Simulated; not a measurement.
# Mo₂N: what the fields show

The calculation's input:

```
crystal:
  lattice:
    - [-2.1270800329, 2.1270800329, 3.964609314]
    - [2.1270800329, -2.1270800329, 3.964609314]
    - [2.1270800329, 2.1270800329, -3.964609314]
  atoms:
    - { symbol: Mo, position: [0.2634264395, 0.2634264395, 0.0] }
    - { symbol: Mo, position: [0.0134264395, 0.5134264395, 0.5] }
    - { symbol: Mo, position: [0.4865735605, 0.9865735605, 0.5] }
    - { symbol: Mo, position: [0.7365735605, 0.7365735605, 0.0] }
    - { symbol: "N", position: [0.0, 0.0, 0.0] }
    - { symbol: "N", position: [0.75, 0.25, 0.5] }
basis:
  ecutwfc: 500
kpoints:
  mp_grid: { grid: [12, 12, 12] }
  band_path:
    path:
      - [[0.0, 0.0, 0.0], [0.0, 0.0, 0.5], [0.25, 0.25, 0.25], [0.0, 0.5, 0.0], [0.0, 0.0, 0.0], [0.5, 0.5, -0.5], [0.32196261, 0.67803739, -0.32196261]]
      - [[-0.32196261, 0.32196261, 0.32196261], [0.0, 0.0, 0.0]]
      - [[0.0, 0.0, 0.5], [-0.14392521, 0.14392521, 0.5]]
      - [[0.5, 0.5, -0.14392521], [0.5, 0.5, -0.5]]
    npoints: 14
hamiltonian:
  xc: r2scan
scf:
  occupations: { method: gaussian, width: 0.1 }
  n_extra_bands: 15
output:
  forces: true
  stress: true
  eigenvalues: true
  populations: true
  dos: { projected: true, de: 0.02, nscf_kmesh: { grid: [18, 18, 18] } }
  bader: true
  write_density: true
  write_potential: true
  elf: true
  volumetric_format: npy
```

Launched as:

```sh
dft run input.yaml --threads 1 --pin off --max-ram 2560MiB --backend cpu --events-out ev --progress --plain --runs-dir out
```

Below, planes, directions and counts refer to the conventional cell (a = 4.25 Å, b = 4.25 Å, c = 7.93 Å, α = 90.00°, β = 90.00°, γ = 90.00°).

Space group I4₁/amd; computed without spin polarisation.

Computed with DFT r2SCAN, scalar-relativistic, plane waves, PAW.

In a PAW calculation such maps are meaningful between the atoms, not at the nuclei.

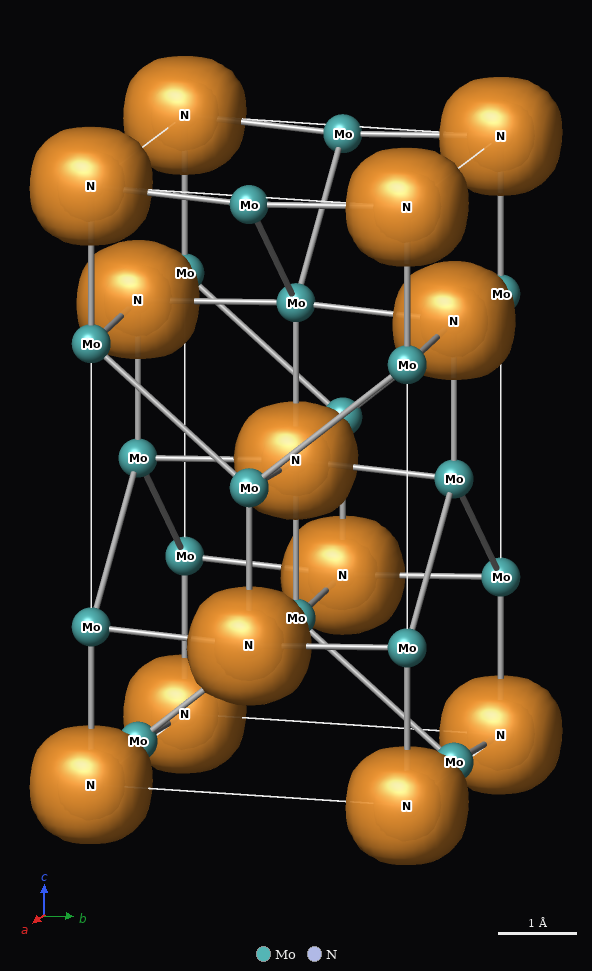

Figure 1. Isosurface of the electron localisation function at 0.7 (orange), seen slightly off an axis. Core shells and regions of very low density are left out. Sticks mark near contacts.

**Identify the bonds, lone pairs and shells in this picture.**

The ELF exceeds this value in four regions wrapped around N (the valence shell of each), counted in one cell of 12 atoms. Regions shared between cells count once. Along the contacts the grid gives the following. Mo–N (2.09 Å): the ELF peaks at about 0.80 in the valence shell of N, 0.6 Å from its nucleus, and drops to about 0.20 between the two atoms. Mo–Mo (2.77 Å): the ELF is about 0.40 at the midpoint.

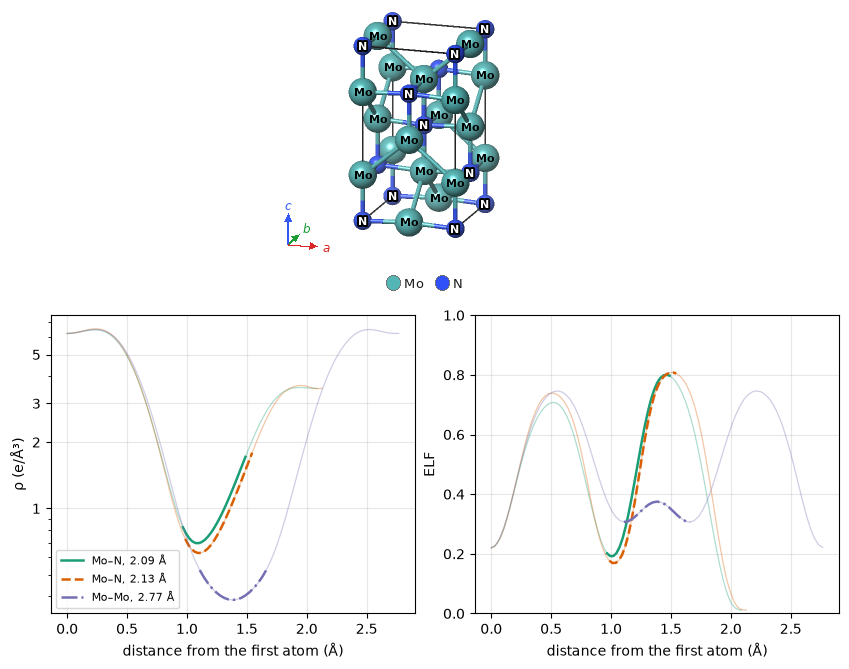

Figure 2. Valence electron density and electron localisation function along straight lines between neighbouring atoms. Thin, pale parts lie inside the atomic spheres. The structure is drawn too.

**What can be read from the curves?**

Mo–N (2.09 Å): ρ is about 0.71 e/Å³ halfway; the ELF peaks at about 0.80 in the valence shell of N, 0.6 Å from its nucleus, and drops to about 0.20 between the two atoms.
Mo–N (2.13 Å): ρ at the midpoint is about 0.64 e/Å³; the ELF peaks at about 0.80 in the valence shell of N, 0.6 Å from its nucleus, and is about 0.20 at the midpoint.
Mo–Mo (2.77 Å): ρ is about 0.38 e/Å³ halfway; the ELF is about 0.40 at the midpoint.

**Which way does charge flow, and how much by Bader's partition?**

Electrons move from Mo towards N. Bader charges: Mo +0.78 and N −1.57 e.

**Metal or insulator at this level of theory?**

It has no gap at the Fermi level in this calculation; for some compounds with open d or f shells that is a failure of the functional, or of the magnetic order tried, and not a property.

Timing: the r2SCAN single point behind this (6 atoms in its input) took 3.1 min (wall time) on one thread of Intel Xeon Platinum 8488C (Sapphire Rapids). The host was shared, so the time is rough. The program was a development build.
